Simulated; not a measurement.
**Geometry relaxation, with input and output: CuSi24C24 (charge +1) (part 4 of 4)**

The same run, continued: CuSi24C24 (defect cell, 49 atoms in the cell, total charge +1); DFT PBE, scalar-relativistic, plane waves, PAW, spin-polarised; cutoff 420 eV, 2×2×2 k-mesh, Gaussian smearing of 0.01 eV, collinear spins. The structure derives from a Materials Project entry. It belongs to a series of runs on one base structure; here: Cu interstitial, charge +1, atoms relaxed at the host's cell.

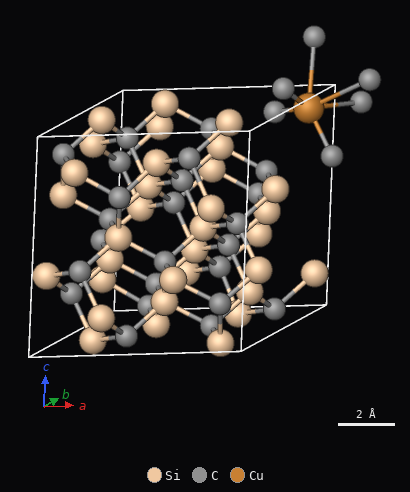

Fig. 1: The geometry at step 4 of the log (ball-and-stick view of the cell of the calculation, seen slightly off an axis; bonded neighbours outside the cell are drawn too).

### Trajectory as extended XYZ, continued
```
49
Lattice="-6.1839 0.0000 -5.0743 3.0919 5.3554 -5.0743 3.0919 -5.3554 -5.0743" Properties=species:S:1:pos:R:3:forces:R:3 step=2 energy=-27922.92003
Si   -1.5359   -0.8822   -7.6156   -0.0244  -0.0185  -0.0765
Si   -1.5357   -0.8879   -2.5533   -0.0335  -0.0155  -0.1231
Si    0.0242   -3.5441   -7.6261    0.0087   0.0174  -0.0695
Si    1.5368   -0.8860   -2.5533    0.0302  -0.0213  -0.1231
Si    0.0039    1.7712   -7.6156   -0.0038   0.0304  -0.0765
Si   -0.0011    1.7739   -2.5533    0.0034   0.0368  -0.1231
Si   -3.0952   -3.4599   -7.5456    0.0026   0.0163  -0.0741
Si   -1.4488    4.4104   -7.5456    0.0128  -0.0104  -0.0741
Si    1.5320   -0.8890   -7.6156    0.0282  -0.0119  -0.0765
Si    3.0572    1.7930   -7.6261   -0.0194  -0.0012  -0.0695
Si   -3.0814    1.7511   -7.6261    0.0107  -0.0162  -0.0695
Si    4.5439   -0.9506   -7.5456   -0.0154  -0.0059  -0.0741
Si   -0.0071   -1.7716   -5.0797   -0.0006  -0.0238  -0.0689
Si    3.0915    3.5009   -5.1454    0.0011  -0.1010  -0.0831
Si    1.4861   -4.4278   -5.1454   -0.0880   0.0495  -0.0831
Si   -3.0886   -1.7739   -5.0735    0.0373  -0.0161   0.0039
Si    1.5378    0.8796   -5.0797    0.0209   0.0114  -0.0689
Si   -4.5776    0.9269   -5.1454    0.0869   0.0514  -0.0831
Si    1.5404    0.8981  -10.1502    0.0275   0.0121  -0.0613
Si    0.0081    3.5618   -5.0735   -0.0326  -0.0243   0.0039
Si    3.0805   -1.7879   -5.0735   -0.0047   0.0404   0.0039
Si   -1.5480    0.8849  -10.1502   -0.0242   0.0178  -0.0613
Si   -1.5307    0.8920   -5.0797   -0.0203   0.0124  -0.0689
Si    0.0076   -1.7831  -10.1502   -0.0033  -0.0299  -0.0613
C    -1.5487   -0.8872   -5.7133    0.0224   0.0149   0.0425
C     1.5342    4.4569   -5.7297    0.0805   0.0480   0.0948
C    -0.0329   -3.5444   -5.7368    0.0444  -0.0261   0.1288
C    -4.6269   -0.8998   -5.7297   -0.0818   0.0457   0.0948
C     0.0060    1.7848   -5.7133    0.0017  -0.0268   0.0425
C     3.0927   -3.5571   -5.7297    0.0013  -0.0937   0.0948
C    -0.0065    1.7933  -10.7605   -0.0066  -0.0234   0.0363
C     1.5563   -0.8911  -10.7605   -0.0170   0.0174   0.0363
C     1.5426   -0.8976   -5.7133   -0.0241   0.0119   0.0425
C     3.0860    1.7437   -5.7368    0.0004   0.0515   0.1288
C    -3.0531    1.8007   -5.7368   -0.0448  -0.0254   0.1288
C    -1.5498   -0.9023  -10.7605    0.0236   0.0060   0.0363
C     0.0003   -1.7748   -8.2566    0.0000  -0.0224   0.0713
C    -0.0028   -1.7818   -3.1790    0.0043  -0.0112   0.0826
C    -1.5417    0.8933   -3.1790   -0.0118   0.0019   0.0826
C    -3.0919   -1.7508   -8.2523    0.0017  -0.0043   0.0462
C     1.5369    0.8877   -8.2566    0.0194   0.0112   0.0713
C     1.5445    0.8885   -3.1790    0.0076   0.0093   0.0826
C    -1.4786   -4.4220   -8.2387   -0.0211  -0.0121   0.0976
C     0.0297    3.5531   -8.2523   -0.0045   0.0006   0.0462
C     3.0622   -1.8023   -8.2523    0.0028   0.0036   0.0462
C     4.5689    0.9305   -8.2387    0.0210  -0.0122   0.0976
C    -1.5372    0.8872   -8.2566   -0.0194   0.0112   0.0713
C    -3.0903    3.4915   -8.2387    0.0000   0.0243   0.0976
Cu    0.0000    0.0000  -13.8772    0.0000   0.0000  -0.1422
49
Lattice="-6.1839 0.0000 -5.0743 3.0919 5.3554 -5.0743 3.0919 -5.3554 -5.0743" Properties=species:S:1:pos:R:3:forces:R:3 step=3 energy=-27922.92646
Si   -1.5367   -0.8830   -7.6177    0.0021   0.0034  -0.0106
Si   -1.5369   -0.8886   -2.5559    0.0055   0.0027  -0.0102
Si    0.0231   -3.5441   -7.6264    0.0023   0.0009  -0.0266
Si    1.5380   -0.8867   -2.5559   -0.0051   0.0034  -0.0102
Si    0.0036    1.7723   -7.6177    0.0019  -0.0035  -0.0106
Si   -0.0011    1.7753   -2.5559   -0.0004  -0.0061  -0.0102
Si   -3.0951   -3.4606   -7.5486   -0.0002  -0.0206  -0.0017
Si   -1.4494    4.4107   -7.5486   -0.0177   0.0105  -0.0017
Si    1.5331   -0.8893   -7.6177   -0.0040   0.0001  -0.0106
Si    3.0578    1.7920   -7.6264   -0.0019   0.0016  -0.0266
Si   -3.0808    1.7521   -7.6264   -0.0004  -0.0024  -0.0266
Si    4.5445   -0.9501   -7.5486    0.0180   0.0101  -0.0017
Si   -0.0071   -1.7723   -5.0805   -0.0019   0.0091  -0.0194
Si    3.0915    3.4964   -5.1470    0.0007   0.0327  -0.0146
Si    1.4823   -4.4255   -5.1470    0.0280  -0.0170  -0.0146
Si   -3.0881   -1.7742   -5.0730   -0.0011  -0.0014  -0.0274
Si    1.5384    0.8800   -5.0805   -0.0069  -0.0062  -0.0194
Si   -4.5737    0.9291   -5.1470   -0.0287  -0.0158  -0.0146
Si    1.5410    0.8985  -10.1514   -0.0104  -0.0057  -0.0211
Si    0.0075    3.5615   -5.0730   -0.0007   0.0017  -0.0274
Si    3.0806   -1.7873   -5.0730    0.0018  -0.0003  -0.0274
Si   -1.5486    0.8852  -10.1514    0.0101  -0.0061  -0.0211
Si   -1.5313    0.8923   -5.0805    0.0089  -0.0029  -0.0194
Si    0.0077   -1.7838  -10.1514    0.0002   0.0118  -0.0211
C    -1.5480   -0.8868   -5.7127    0.0000   0.0006   0.0174
C     1.5373    4.4587   -5.7266   -0.0092  -0.0065   0.0175
C    -0.0332   -3.5442   -5.7334    0.0102  -0.0036   0.0254
C    -4.6300   -0.8980   -5.7266    0.0102  -0.0048   0.0175
C     0.0060    1.7840   -5.7127    0.0006  -0.0003   0.0174
C     3.0927   -3.5607   -5.7266   -0.0010   0.0112   0.0175
C    -0.0068    1.7926  -10.7610   -0.0001   0.0032   0.0224
C     1.5558   -0.8904  -10.7610    0.0028  -0.0015   0.0224
C     1.5419   -0.8972   -5.7127   -0.0006  -0.0003   0.0174
C     3.0859    1.7433   -5.7334   -0.0020   0.0106   0.0254
C    -3.0527    1.8008   -5.7334   -0.0082  -0.0070   0.0254
C    -1.5490   -0.9021  -10.7610   -0.0027  -0.0017   0.0224
C     0.0003   -1.7757   -8.2549    0.0002  -0.0031   0.0169
C    -0.0025   -1.7828   -3.1766   -0.0001  -0.0006   0.0144
C    -1.5427    0.8936   -3.1766   -0.0005   0.0004   0.0144
C    -3.0916   -1.7514   -8.2515    0.0006   0.0058   0.0091
C     1.5377    0.8881   -8.2549    0.0026   0.0017   0.0169
C     1.5452    0.8893   -3.1766    0.0006   0.0002   0.0144
C    -1.4804   -4.4230   -8.2366    0.0194   0.0115   0.0664
C     0.0291    3.5531   -8.2515    0.0047  -0.0034   0.0091
C     3.0626   -1.8018   -8.2515   -0.0053  -0.0024   0.0091
C     4.5706    0.9294   -8.2366   -0.0196   0.0110   0.0664
C    -1.5380    0.8876   -8.2549   -0.0027   0.0014   0.0169
C    -3.0902    3.4936   -8.2366    0.0002  -0.0225   0.0664
Cu    0.0000    0.0000  -13.8846    0.0000   0.0000  -0.1738
49
Lattice="-6.1839 0.0000 -5.0743 3.0919 5.3554 -5.0743 3.0919 -5.3554 -5.0743" Properties=species:S:1:pos:R:3:forces:R:3 step=4 energy=-27922.93006
Si   -1.5370   -0.8836   -7.6172    0.0011   0.0020  -0.0070
Si   -1.5377   -0.8886   -2.5559    0.0035   0.0011  -0.0074
Si    0.0229   -3.5439   -7.6266    0.0011   0.0016  -0.0187
Si    1.5384   -0.8874   -2.5559   -0.0027   0.0025  -0.0074
Si    0.0033    1.7729   -7.6172    0.0012  -0.0020  -0.0070
Si   -0.0007    1.7760   -2.5559   -0.0008  -0.0036  -0.0074
Si   -3.0951   -3.4646   -7.5487    0.0004  -0.0103  -0.0070
Si   -1.4529    4.4128   -7.5487   -0.0091   0.0048  -0.0070
Si    1.5337   -0.8893   -7.6172   -0.0023  -0.0001  -0.0070
Si    3.0576    1.7918   -7.6266   -0.0020   0.0001  -0.0187
Si   -3.0805    1.7521   -7.6266    0.0009  -0.0018  -0.0187
Si    4.5480   -0.9481   -7.5487    0.0087   0.0055  -0.0070
Si   -0.0074   -1.7718   -5.0801    0.0005   0.0066  -0.0112
Si    3.0915    3.4940   -5.1490    0.0001   0.0388   0.0094
Si    1.4802   -4.4243   -5.1490    0.0336  -0.0195   0.0094
Si   -3.0881   -1.7746   -5.0728    0.0022  -0.0029  -0.0118
Si    1.5381    0.8795   -5.0801   -0.0059  -0.0029  -0.0112
Si   -4.5716    0.9303   -5.1490   -0.0337  -0.0193   0.0094
Si    1.5403    0.8985  -10.1508   -0.0079  -0.0058  -0.0100
Si    0.0072    3.5617   -5.0728   -0.0036  -0.0005  -0.0118
Si    3.0809   -1.7871   -5.0728    0.0014   0.0034  -0.0118
Si   -1.5482    0.8847  -10.1508    0.0090  -0.0039  -0.0100
Si   -1.5307    0.8923   -5.0801    0.0055  -0.0037  -0.0112
Si    0.0080   -1.7831  -10.1508   -0.0011   0.0098  -0.0100
C    -1.5481   -0.8867   -5.7119    0.0000   0.0011   0.0107
C     1.5364    4.4583   -5.7263    0.0024   0.0011   0.0031
C    -0.0342   -3.5434   -5.7328    0.0045  -0.0022   0.0122
C    -4.6292   -0.8986   -5.7263   -0.0021   0.0016   0.0031
C     0.0062    1.7840   -5.7119    0.0010  -0.0005   0.0107
C     3.0928   -3.5597   -5.7263   -0.0003  -0.0026   0.0031
C    -0.0070    1.7922  -10.7600   -0.0008   0.0005   0.0116
C     1.5556   -0.8901  -10.7600    0.0008   0.0005   0.0116
C     1.5419   -0.8974   -5.7119   -0.0009  -0.0006   0.0107
C     3.0858    1.7421   -5.7328   -0.0003   0.0050   0.0122
C    -3.0516    1.8014   -5.7328   -0.0042  -0.0028   0.0122
C    -1.5486   -0.9022  -10.7600    0.0000  -0.0009   0.0116
C     0.0006   -1.7755   -8.2540    0.0007  -0.0048   0.0092
C    -0.0028   -1.7828   -3.1759   -0.0005  -0.0018   0.0081
C    -1.5426    0.8938   -3.1759   -0.0013   0.0013   0.0081
C    -3.0915   -1.7532   -8.2506    0.0008   0.0017   0.0046
C     1.5374    0.8883   -8.2540    0.0038   0.0030   0.0092
C     1.5454    0.8890   -3.1759    0.0018   0.0005   0.0081
C    -1.4814   -4.4235   -8.2339   -0.0231  -0.0137   0.0370
C     0.0275    3.5539   -8.2506    0.0011  -0.0015   0.0046
C     3.0641   -1.8008   -8.2506   -0.0019  -0.0002   0.0046
C     4.5715    0.9288   -8.2339    0.0234  -0.0132   0.0370
C    -1.5379    0.8873   -8.2540   -0.0045   0.0018   0.0092
C    -3.0901    3.4946   -8.2339   -0.0003   0.0268   0.0370
Cu    0.0000    0.0000  -13.9073    0.0000   0.0000  -0.0977
49
Lattice="-6.1839 0.0000 -5.0743 3.0919 5.3554 -5.0743 3.0919 -5.3554 -5.0743" Properties=species:S:1:pos:R:3:forces:R:3 step=5 energy=-27922.93216
Si   -1.5377   -0.8840   -7.6168   -0.0004   0.0004   0.0022
Si   -1.5384   -0.8888   -2.5567    0.0014  -0.0003  -0.0005
Si    0.0215   -3.5448   -7.6272    0.0078   0.0046   0.0007
Si    1.5389   -0.8879   -2.5567   -0.0005   0.0014  -0.0005
Si    0.0032    1.7737   -7.6168    0.0006   0.0001   0.0022
Si   -0.0005    1.7767   -2.5567   -0.0010  -0.0011  -0.0005
Si   -3.0951   -3.4700   -7.5486    0.0004   0.0098   0.0080
Si   -1.4576    4.4154   -7.5486    0.0083  -0.0053   0.0080
Si    1.5344   -0.8896   -7.6168   -0.0002  -0.0006   0.0022
Si    3.0592    1.7910   -7.6272   -0.0079   0.0044   0.0007
Si   -3.0806    1.7538   -7.6272    0.0001  -0.0090   0.0007
Si    4.5526   -0.9454   -7.5486   -0.0087  -0.0046   0.0080
Si   -0.0074   -1.7716   -5.0802    0.0005   0.0034  -0.0024
Si    3.0914    3.4928   -5.1495    0.0003  -0.0013  -0.0112
Si    1.4791   -4.4237   -5.1495   -0.0013   0.0004  -0.0112
Si   -3.0882   -1.7752   -5.0725    0.0015   0.0014  -0.0005
Si    1.5379    0.8794   -5.0802   -0.0032  -0.0013  -0.0024
Si   -4.5706    0.9309   -5.1495    0.0010   0.0010  -0.0112
Si    1.5395    0.8981  -10.1499    0.0009  -0.0004   0.0024
Si    0.0067    3.5620   -5.0725    0.0004  -0.0020  -0.0005
Si    3.0815   -1.7868   -5.0725   -0.0019   0.0006  -0.0005
Si   -1.5475    0.8842  -10.1499   -0.0001   0.0010   0.0024
Si   -1.5305    0.8922   -5.0802    0.0027  -0.0021  -0.0024
Si    0.0080   -1.7823  -10.1499   -0.0008  -0.0006   0.0024
C    -1.5483   -0.8867   -5.7109    0.0014  -0.0003  -0.0021
C     1.5358    4.4579   -5.7269    0.0038   0.0036   0.0036
C    -0.0347   -3.5435   -5.7318   -0.0019  -0.0016   0.0010
C    -4.6285   -0.8989   -5.7269   -0.0050   0.0015   0.0036
C     0.0062    1.7842   -5.7109   -0.0010  -0.0011  -0.0021
C     3.0927   -3.5590   -5.7269    0.0013  -0.0051   0.0036
C    -0.0070    1.7919  -10.7584   -0.0004  -0.0023  -0.0039
C     1.5553   -0.8899  -10.7584   -0.0018   0.0015  -0.0039
C     1.5421   -0.8975   -5.7109   -0.0005   0.0014  -0.0021
C     3.0861    1.7417   -5.7318    0.0023  -0.0009   0.0010
C    -3.0514    1.8018   -5.7318   -0.0004   0.0024   0.0010
C    -1.5483   -0.9020  -10.7584    0.0022   0.0008  -0.0039
C     0.0005   -1.7760   -8.2528   -0.0004  -0.0023   0.0011
C    -0.0027   -1.7833   -3.1757    0.0000  -0.0010   0.0013
C    -1.5430    0.8940   -3.1757   -0.0009   0.0005   0.0013
C    -3.0914   -1.7557   -8.2496    0.0003  -0.0054  -0.0003
C     1.5378    0.8884   -8.2528    0.0022   0.0008   0.0011
C     1.5457    0.8893   -3.1757    0.0008   0.0005   0.0013
C    -1.4858   -4.4260   -8.2288   -0.0079  -0.0047   0.0007
C     0.0252    3.5551   -8.2496   -0.0048   0.0025  -0.0003
C     3.0662   -1.7994   -8.2496    0.0045   0.0029  -0.0003
C     4.5760    0.9262   -8.2288    0.0080  -0.0045   0.0007
C    -1.5383    0.8876   -8.2528   -0.0018   0.0015   0.0011
C    -3.0901    3.4998   -8.2288   -0.0001   0.0091   0.0007
Cu    0.0000    0.0000  -13.9379    0.0000   0.0000   0.0000
49
Lattice="-6.1839 0.0000 -5.0743 3.0919 5.3554 -5.0743 3.0919 -5.3554 -5.0743" Properties=species:S:1:pos:R:3:forces:R:3 step=6 energy=-27922.93216
Si   -1.5377   -0.8840   -7.6168   -0.0004   0.0004   0.0022
Si   -1.5384   -0.8888   -2.5567    0.0014  -0.0003  -0.0004
Si    0.0215   -3.5448   -7.6272    0.0077   0.0046   0.0007
Si    1.5389   -0.8879   -2.5567   -0.0004   0.0014  -0.0004
Si    0.0032    1.7737   -7.6168    0.0006   0.0002   0.0022
Si   -0.0005    1.7767   -2.5567   -0.0010  -0.0011  -0.0004
Si   -3.0951   -3.4700   -7.5486    0.0004   0.0098   0.0080
Si   -1.4576    4.4154   -7.5486    0.0083  -0.0052   0.0080
Si    1.5344   -0.8896   -7.6168   -0.0002  -0.0006   0.0022
Si    3.0592    1.7910   -7.6272   -0.0078   0.0044   0.0007
Si   -3.0806    1.7538   -7.6272    0.0001  -0.0090   0.0007
Si    4.5526   -0.9454   -7.5486   -0.0087  -0.0045   0.0080
Si   -0.0074   -1.7716   -5.0802    0.0005   0.0034  -0.0024
Si    3.0914    3.4928   -5.1495    0.0003  -0.0013  -0.0112
Si    1.4791   -4.4237   -5.1495   -0.0013   0.0004  -0.0112
Si   -3.0882   -1.7752   -5.0725    0.0015   0.0014  -0.0005
Si    1.5379    0.8794   -5.0802   -0.0032  -0.0013  -0.0024
Si   -4.5706    0.9309   -5.1495    0.0010   0.0009  -0.0112
Si    1.5395    0.8981  -10.1499    0.0009  -0.0004   0.0024
Si    0.0067    3.5620   -5.0725    0.0005  -0.0020  -0.0005
Si    3.0815   -1.7868   -5.0725   -0.0019   0.0006  -0.0005
Si   -1.5475    0.8842  -10.1499   -0.0001   0.0010   0.0024
Si   -1.5305    0.8922   -5.0802    0.0027  -0.0021  -0.0024
Si    0.0080   -1.7823  -10.1499   -0.0008  -0.0006   0.0024
C    -1.5483   -0.8867   -5.7109    0.0014  -0.0003  -0.0021
C     1.5358    4.4579   -5.7269    0.0038   0.0036   0.0036
C    -0.0347   -3.5435   -5.7318   -0.0019  -0.0016   0.0010
C    -4.6285   -0.8989   -5.7269   -0.0050   0.0015   0.0036
C     0.0062    1.7842   -5.7109   -0.0010  -0.0011  -0.0021
C     3.0927   -3.5590   -5.7269    0.0013  -0.0051   0.0036
C    -0.0070    1.7919  -10.7584   -0.0004  -0.0023  -0.0039
C     1.5553   -0.8899  -10.7584   -0.0018   0.0015  -0.0039
C     1.5421   -0.8975   -5.7109   -0.0005   0.0014  -0.0021
C     3.0861    1.7417   -5.7318    0.0023  -0.0009   0.0010
C    -3.0514    1.8018   -5.7318   -0.0004   0.0024   0.0010
C    -1.5483   -0.9020  -10.7584    0.0022   0.0008  -0.0039
C     0.0005   -1.7760   -8.2528   -0.0004  -0.0023   0.0011
C    -0.0027   -1.7833   -3.1757    0.0000  -0.0010   0.0013
C    -1.5430    0.8940   -3.1757   -0.0009   0.0005   0.0013
C    -3.0914   -1.7557   -8.2496    0.0003  -0.0054  -0.0003
C     1.5378    0.8884   -8.2528    0.0022   0.0008   0.0011
C     1.5457    0.8893   -3.1757    0.0008   0.0005   0.0013
C    -1.4858   -4.4260   -8.2288   -0.0077  -0.0046   0.0007
C     0.0252    3.5551   -8.2496   -0.0048   0.0025  -0.0003
C     3.0662   -1.7994   -8.2496    0.0045   0.0029  -0.0003
C     4.5760    0.9262   -8.2288    0.0078  -0.0044   0.0007
C    -1.5383    0.8876   -8.2528   -0.0018   0.0015   0.0011
C    -3.0901    3.4998   -8.2288   -0.0001   0.0090   0.0007
Cu    0.0000    0.0000  -13.9379    0.0000   0.0000   0.0002
```

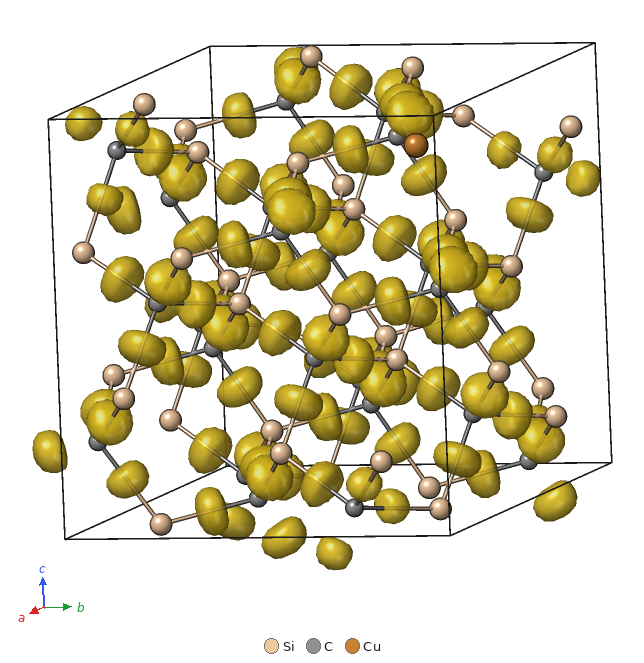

Fig. 2: Isosurface of the ELF at 0.85 (yellow), seen slightly off an axis. Core shells and regions of very low density are left out. Sticks mark near contacts. The outline is the calculation cell. Values along the shortest contacts: Cu–C (1.96 Å): the ELF is about 0.25 at the midpoint. In a PAW calculation such maps are meaningful between the atoms, not at the nuclei.

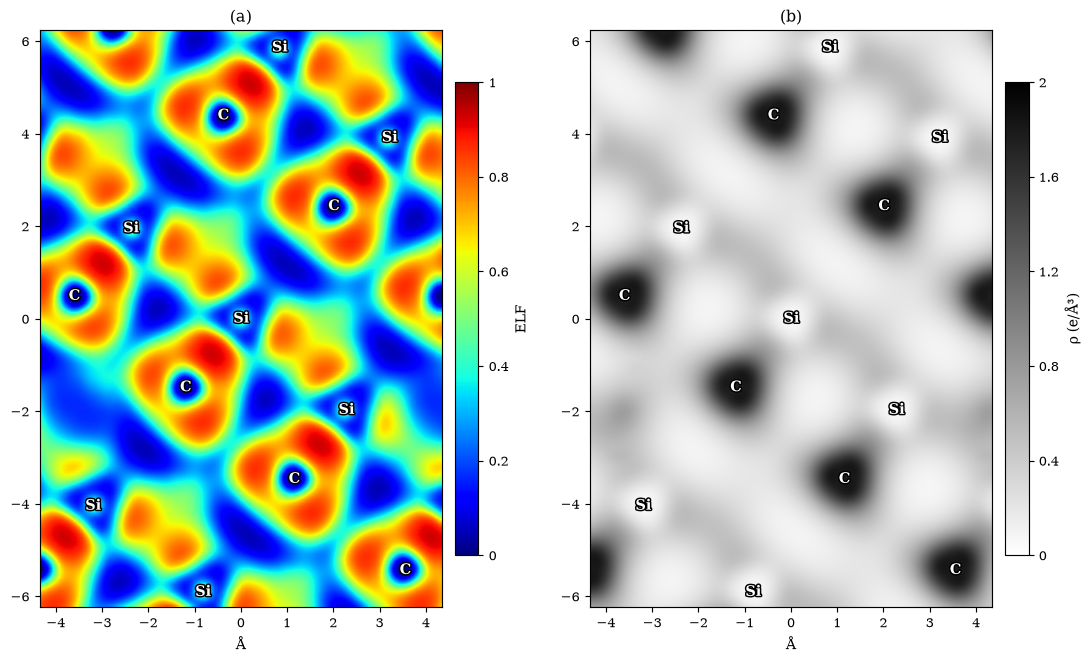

Fig. 3: (a) ELF; (b) valence pseudo-density on the (11̄0) plane of the calculation cell. Si–C (1.87 Å): ρ at the midpoint is about 0.91 e/Å³; the ELF peaks at about 0.95 between the atoms, which marks a covalent bond. Away from the nuclei the density in this plane falls to 0.08 e/Å³ at its lowest.

### Summary

```json
{"quantity": "outcome", "value": "converged"}
{"quantity": "electrons treated", "value": "210"}
{"quantity": "free energy", "value": "−27922.9322 eV"}
{"quantity": "Fermi energy", "value": "10.988 eV"}
{"quantity": "gap on the k-point mesh", "value": "2.37 eV"}
{"quantity": "net moment of the cell", "value": "0.00 μB"}
{"quantity": "integrated absolute moment", "value": "0.00 μB"}
{"quantity": "final volume", "value": "504.14 Å³"}
{"quantity": "largest force (length of the vector) at the end", "value": "0.013 eV/Å"}
{"quantity": "hardware", "value": "4 threads of Intel Xeon (Granite Rapids), 32 GiB of memory available, shared host"}
{"quantity": "wall time", "value": "50 s (CPU time 3.2 min)"}
{"quantity": "peak memory", "value": "1.8 GiB"}
```

### Notes

Warnings of the run: some starting moments were not kept. The cell is charged and computed with a neutralising background, so its energy and pressure depend on the cell and aren't those of a real crystal.
